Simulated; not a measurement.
## A series of single points on Ni

System: Ni (Cmcm, 2 atoms in the cell).
Method: DFT PBE, scalar-relativistic, plane waves, PAW, spin-polarised.

The 8 runs differ only in the geometry, by a shift of atoms along one path in a fixed cell. The shift s is measured from run 5: Ni1 moves along the Cartesian direction (0.00, −1.00, 0.00), and Ni2 with it in fixed proportion. The structure derives from an entry of the Crystallography Open Database.

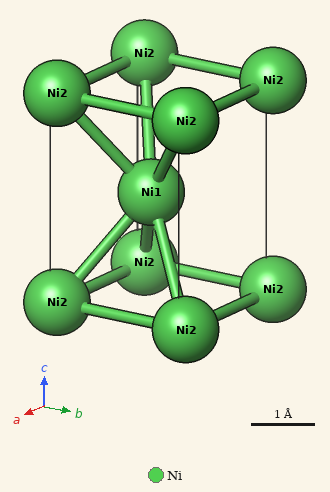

Figure 1. The structure of run 5 (ball-and-stick view of the cell of the calculation, seen at an oblique angle; atoms are numbered from 1 in the order of the input). An atom can appear more than once, as a periodic image.

**Input of run 5**
```yaml
crystal:
  lattice:
    - [0.0, -1.7592606502, -1.7592606502]
    - [0.0, 1.7592606502, -1.7592606502]
    - [3.5185213004, 0.0, 0.0]
  atoms:
    - { symbol: Ni, position: [0.5319736589, 0.4680263411, 0.5], spin: 0.75 }
    - { symbol: Ni, position: [-0.0319736589, 0.0319736589, 0.0], spin: 0.75 }
basis:
  ecutwfc: 420
kpoints:
  mp_grid: { grid: [24, 24, 18] }
hamiltonian:
  xc: pbe
scf:
  occupations: { method: gaussian, width: 0.15 }
output:
  forces: true
  stress: true
  eigenvalues: true
  populations: true
magnetization:
  spin_polarized: true
```

Command:
```bash
dft run input.yaml --threads 2 --pin off --max-ram 5120MiB --backend cpu --events-out ev --progress --plain --runs-dir out
```

Lattice vectors (Å) and fractional positions of run 5:
```
   0.000000   -1.759261   -1.759261
   0.000000    1.759261   -1.759261
   3.518521    0.000000    0.000000
Ni  0.531974  0.468026  0.500000
Ni -0.031974  0.031974  0.000000
```

Run 7 differs from it as follows:
```diff
-    - { symbol: Ni, position: [0.5319736589, 0.4680263411, 0.5], spin: 0.75 }
-    - { symbol: Ni, position: [-0.0319736589, 0.0319736589, 0.0], spin: 0.75 }
+    - { symbol: Ni, position: [0.5639473179, 0.4360526821, 0.5], spin: 0.75 }
+    - { symbol: Ni, position: [-0.0639473179, 0.0639473179, 0.0], spin: 0.75 }
```

**Results, with one run withheld**

```tsv
run	shift s of Ni1 (Å)	free energy per atom, from the lowest run given (meV)	pressure (GPa)	force along the path (eV/Å)
1	−0.4125	452.31	19.77	6.230
2	−0.2625	104.67	5.10	3.033
3	−0.0750	0.00	0.43	−0.727
4	−0.0375	20.56	1.36	−1.470
5	0.0000	55.28	2.92	−2.239
6	0.0750	169.07	7.90	−3.837
7	0.1125	?	?	?
8	0.1500	342.97	15.26	−5.434
```

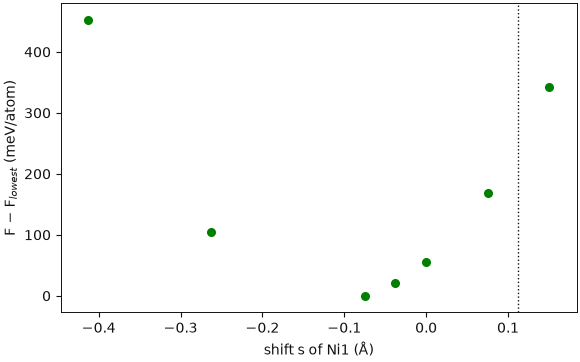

Figure 2. Free energy per atom of the runs given; the dotted line marks run 7.

Fit the runs given and predict run 7.

A cubic polynomial in the coordinate, fitted to the 7 runs given, misses them by at most 1.63 meV per atom. With x = s + 0.0804, it reads F = −3.5721 + 331.91 x + 5095.8 x² − 104.52 x³ (meV per atom). At run 7 it gives 249.32 meV per atom, and the run itself gives 248.53. The slope of the fit gives a force −dF/ds of −4.572 eV/Å along the path (summed over the atoms that move), and the printed forces give −4.638 eV/Å. The fit has its minimum at s = −0.1129 Å.

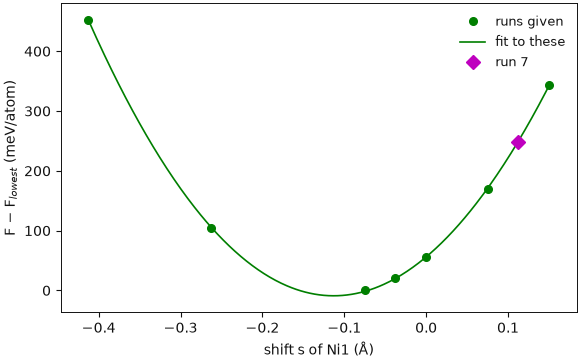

Figure 3. The fit and the withheld run.

**Output, shortened to warnings, some set-up lines, iterations and results (run 7)**
```
Basis set: ecut = 420 eV, 403 PW (Γ), exchange–correlation on 36×36×48 points (8 copies of the dense FFT grid, shifted against one another)
Symmetry: 8 space group operations
k-points: 1570 of 10368
Initial density: superposition of atomic densities (chi_scale 0.1, normalization cell)
[...]
SCF iter   1: F=—  HF=-11677.133832 eV  |F-HF|=—  |Δ(HF+E_count)|=         —  Δρ=8.36e-2 (↑1.34e-2 ↓8.36e-2)  dr2=9.90e-1  dr2_m=3.30e-1  M=1.737 μB ∫|m|=1.825 μB  β_m=0.30  …
SCF iter   2: F=—  HF=-11677.096347 eV  |F-HF|=—  |Δ(HF+E_count)|=   3.75e-2  Δρ=2.83e-2 (↑2.83e-2 ↓2.03e-2)  dr2=7.08e-2  dr2_m=7.83e-2  M=1.597 μB ∫|m|=1.703 μB  β_m=0.33  …
SCF iter   3: F=—  HF=-11677.815325 eV  |F-HF|=—  |Δ(HF+E_count)|=   7.19e-1  Δρ=1.87e-2 (↑1.87e-2 ↓1.10e-2)  dr2=5.56e-2  dr2_m=1.60e-2  M=1.519 μB ∫|m|=1.641 μB  β_m=0.55  …
SCF iter   4: F=—  HF=-11678.740663 eV  |F-HF|=—  |Δ(HF+E_count)|=   9.25e-1  Δρ=2.27e-2 (↑1.01e-2 ↓2.27e-2)  dr2=1.31e-1  dr2_m=1.10e-2  M=1.366 μB ∫|m|=1.516 μB  β_m=0.61  …
SCF iter   5: F=—  HF=-11678.916698 eV  |F-HF|=—  |Δ(HF+E_count)|=   1.76e-1  Δρ=1.98e-3 (↑1.11e-3 ↓1.98e-3)  dr2=7.02e-4  dr2_m=2.03e-4  M=1.322 μB ∫|m|=1.478 μB  β_m=0.73  …
SCF iter   6: F=—  HF=-11678.948006 eV  |F-HF|=—  |Δ(HF+E_count)|=   3.13e-2  Δρ=2.15e-3 (↑5.91e-4 ↓2.15e-3)  dr2=9.11e-4  dr2_m=1.78e-4  M=1.289 μB ∫|m|=1.451 μB  β_m=0.86  …
SCF iter   7: F=—  HF=-11678.950042 eV  |F-HF|=—  |Δ(HF+E_count)|=   2.04e-3  Δρ=8.64e-4 (↑2.11e-4 ↓8.64e-4)  dr2=1.38e-4  dr2_m=2.70e-5  M=1.282 μB ∫|m|=1.445 μB  β_m=0.90  …
SCF iter   8: F=—  HF=-11678.950117 eV  |F-HF|=—  |Δ(HF+E_count)|=   7.45e-5  Δρ=1.19e-4 (↑3.12e-5 ↓1.19e-4)  dr2=2.69e-6  dr2_m=4.28e-7  M=1.281 μB ∫|m|=1.444 μB  β_m=0.87  …
SCF iter   9: F=—  HF=-11678.950117 eV  |F-HF|=—  |Δ(HF+E_count)|=   1.63e-7  Δρ=1.32e-5 (↑2.41e-6 ↓1.32e-5)  dr2=1.79e-8  dr2_m=1.10e-8  M=1.281 μB ∫|m|=1.443 μB  β_m=0.93  …
SCF iter  10: F=-11678.950117 eV  HF=-11678.950117 eV  |F-HF|=3.73e-10  |Δ(HF+E_count)|=   1.12e-8  Δρ=1.23e-6 (↑1.23e-6 ↓9.47e-7)  dr2=2.66e-10  dr2_m=5.65e-11  M=1.280 μB …
SCF 1 converged in 10 iterations: F = -11678.950117 eV  dr2 = 2.66e-10
SCF converged after 10 iterations
Magnetization: 1.2805 μB (18.6402 up, 17.3598 down)
Absolute magnetization: 1.4449 μB (∫|ρ↑−ρ↓|, with the PAW one-centre terms)
Spin contamination: 0.0134 ħ² per cell (⟨S²⟩ above its minimum at these occupations)
Per-site moments (μB) at R_I (Å): [(0.6773171567625333, 0.9046042692237799), (0.6773171567625333, 0.9046042692237799)]
Free energy (F): -11678.950117 eV
Harris-Foulkes:  -11678.950117 eV  (|F-HF|=3.73e-10)
Internal energy: -11678.906470 eV  (E = F + TS)
E sigma→0 (E₀):  -11678.928294 eV
Entropy (-TS):   -0.043647 eV (-21.823 meV/atom)
Fermi energy:    18.200213 eV
--- Per-component energies (eV) ---
  E_band       = -570.226091
  E_kinetic    = 565.939029
  E_local      = -6964.143818  (includes V_loc(G=0)·N_el)
  E_nonlocal   = 1272.305176
  E_hartree    = 2913.016810
  E_xc         = -169.929683
  E_vxc        = -219.144631  (∫ρ·V_xc dr)
  E_paw        = -3259.954253  (= ΣΔE_a)
  E_vpaw       = -1051.215527  (= ΣTr[D̂ρ^β])
  E_aug_tail   = 0.001006  (compensation charges beyond the density's cutoff)
  E_ewald      = -6036.140737
  E_smearing   = -0.043647  (= −TS)
  E_closure    = -0.000000  (closes the sum)
  Σ components = -11678.950117   (vs F -11678.950117, Δ=0.00e0)
--- Forces (eV/Å), atoms counted from 1 ---
  atom   1  Ni     0.00000000     2.31921076     0.00000000
  atom   2  Ni     0.00000000    -2.31921076     0.00000000
  max |Σ_I F_I| component: 0.00e0 eV/Å
--- Stress (GPa, compression-positive) ---
       23.760167       0.000000       0.000000
        0.000000      11.556181       0.000000
        0.000000       0.000000      -1.454419
  P = ⅓ Tr σ = 11.2873 GPa (112.873 kbar)
--- Löwdin populations: 2 sites ---
  site symbol       q [e]    m [muB]
     0     Ni     17.7833     0.6677
     1     Ni     17.7833     0.6677
  spilling = 0.012039 (of n_electrons = 36.000000)
```

Time and hardware: 8 timed runs behind this (PBE single point; inputs of 2 atoms) took 61 to 66 s of wall time each (median 64 s), on 2 threads of Intel Xeon at 2.7 GHz. The hosts were shared, and the program was a development build.
